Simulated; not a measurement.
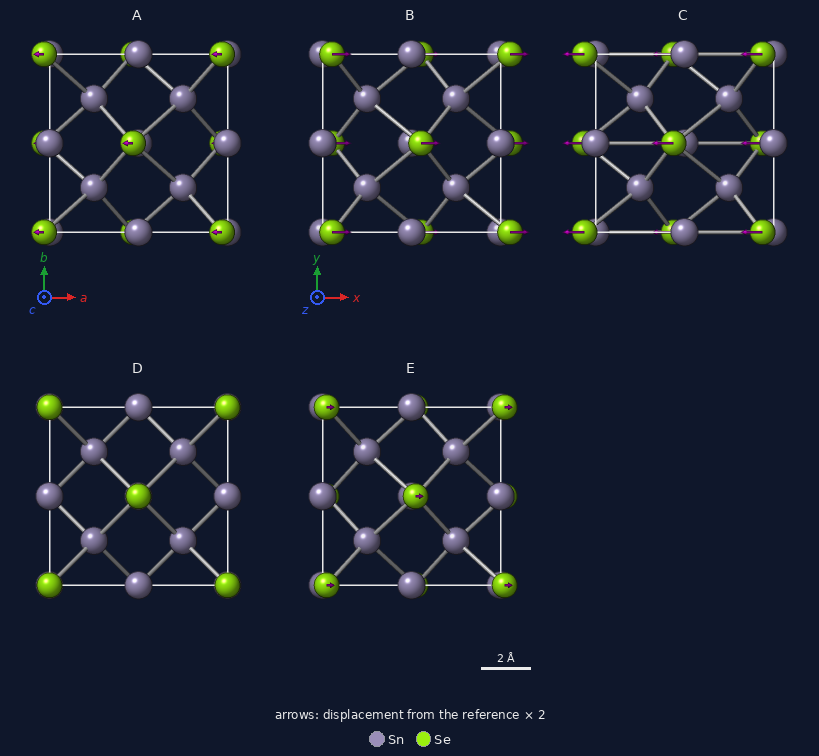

Energy scan for crystalline Sn₃Se (Fm-3m), in which the Se atom (one in each cell of 4 atoms) is moved along Cartesian [1 0 0], all else fixed. A ball-and-stick model of the conventional cell (4 times the calculation's cell), seen along the c axis. Purple arrows: displacements from the reference. Lengths and directions refer to the drawn axes.

The calculation used an electronic-structure code, DFT PBEsol, scalar-relativistic, plane waves, PAW. (plane-wave cutoff 420 eV; k-point mesh 12 × 12 × 12; occupations gaussian; smearing width 0.15 eV; no spin polarisation). Energies (free energies at the smearing named) are counted from the relaxed crystal.

Rank the frames from lowest to highest energy.

Answer. Lowest first: D (the displacement 0.00 Å, 0.0 meV/cell), E (the displacement 0.1688 Å, 15.5 meV/cell), A (the displacement −0.225 Å, 27.7 meV/cell), B (the displacement 0.3938 Å, 87.3 meV/cell), C (the displacement −0.45 Å, 115.8 meV/cell). Over the whole scan: the lowest computed point lies at the displacement 0.00 Å (0.0 meV/cell). The end points stand at 115.8 meV/cell (−0.45 Å) and 115.8 meV/cell (0.45 Å). A fit over the points gives a curvature at zero of about 1.1 eV/Å². The well is symmetric. At the highest point the shortest interatomic distance is 2.93 Å, against 3.17 Å in the reference. The distortion takes the space group from Fm-3m to I4mm.

Timing: 9 of the runs behind this (PBEsol single point; inputs of 4 atoms) took 6.7 to 25 s of wall time each (median 24 s), on one thread of Intel Xeon 6975P-C (Granite Rapids). Launch command: `dft run input.yaml --threads 1 --pin off --max-ram 2560MiB --backend cpu --events-out ev --progress --plain --runs-dir out`. The hosts were shared with other jobs. The program was a development build.
